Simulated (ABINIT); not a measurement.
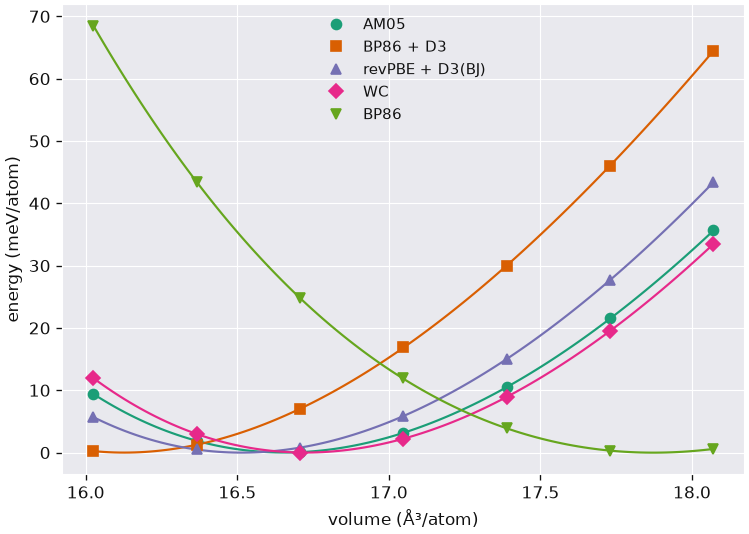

The picture above shows the energy against volume, with one curve for each functional, for Ag (space group Fm-3m).

Computed with ABINIT 10.8.3: plane-wave DFT, no spin polarisation; energies at scaled volumes of the given cell, shape and fractions fixed, counted from the fit's minimum, third-order Birch-Murnaghan fit. All runs: no spin polarisation.

- k mesh: 11×11×11
- occupations: Fermi–Dirac
- smearing width: 0.05 eV
- potentials: JTH PAW PBE v2.0
- wave cutoff: 462.6 eV

The numbers behind the figure:

AM05:
```tsv
volume (Å³/atom)	energy (meV/atom)
16.03	9.38
16.37	1.88
16.71	0.06
17.05	3.15
17.39	10.53
17.73	21.52
18.07	35.65
```

BP86 + D3:
```tsv
volume (Å³/atom)	energy (meV/atom)
16.03	0.24
16.37	1.26
16.71	7.02
17.05	16.88
17.39	29.99
17.73	46.06
18.07	64.46
```

revPBE + D3(BJ):
```tsv
volume (Å³/atom)	energy (meV/atom)
16.03	5.71
16.37	0.50
16.71	0.81
17.05	5.85
17.39	15.02
17.73	27.69
18.07	43.36
```

WC:
```tsv
volume (Å³/atom)	energy (meV/atom)
16.03	11.94
16.37	2.99
16.71	0.00
17.05	2.22
17.39	8.94
17.73	19.54
18.07	33.48
```

BP86:
```tsv
volume (Å³/atom)	energy (meV/atom)
16.03	68.50
16.37	43.41
16.71	24.78
17.05	11.89
17.39	3.87
17.73	0.33
18.07	0.60
```

Limits of the calculation: pressures at fixed basis lie under the slope of the energies.

Wall time of the runs: BP86+D3 equation of state, 34 s; revPBE+D3(BJ) equation of state, 37 s; WC equation of state, 38 s; BP86 equation of state, 41 s; AM05 equation of state, 45 s. They ran on one thread of Arm Neoverse V1 or Arm Neoverse V2. Launch command: `abinit run.abi > log 2>&1`. Each time covers all that its run computed. The hosts were shared with other jobs, which can slow a run.
